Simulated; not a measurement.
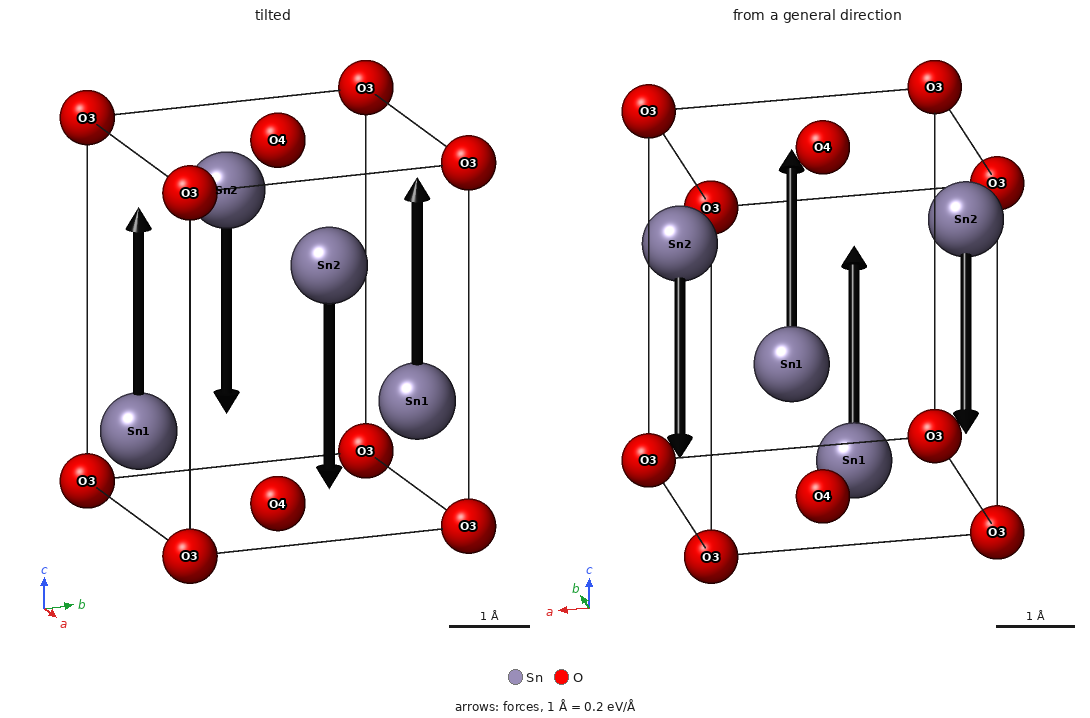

Crystal structure, spheres-only style, seen slightly off an axis and from a general direction. The wireframe shows the simulation cell. The arrows are the computed forces on the atoms.

System: SnO. Results below were computed with DFT, PBE, plane waves, PAW; the settings were cutoff 420 eV, a 6×6×6 k-point grid, Fermi-Dirac smearing of 0.02 eV, no spin polarisation.

Is this an equilibrium geometry?

Answer. No. The atoms still feel forces of up to about 0.49 eV/Å, far above a usual threshold of 0.01 to 0.03 eV/Å.

Identify the atom with the maximum force.

Answer. Sn1 and Sn2, about 0.49 eV/Å.

The structure was taken from a structure based on an entry of the Crystallography Open Database. The cell was then strained or its atoms displaced on purpose. The program was used for an electronic-structure calculation on it.

The PBE single point behind this (4 atoms in its input) took 1.7 s (wall time) on 4 threads of Arm Neoverse V1, with a peak memory of 0.39 GiB. The host was shared, so the time is rough. The program was a development build.
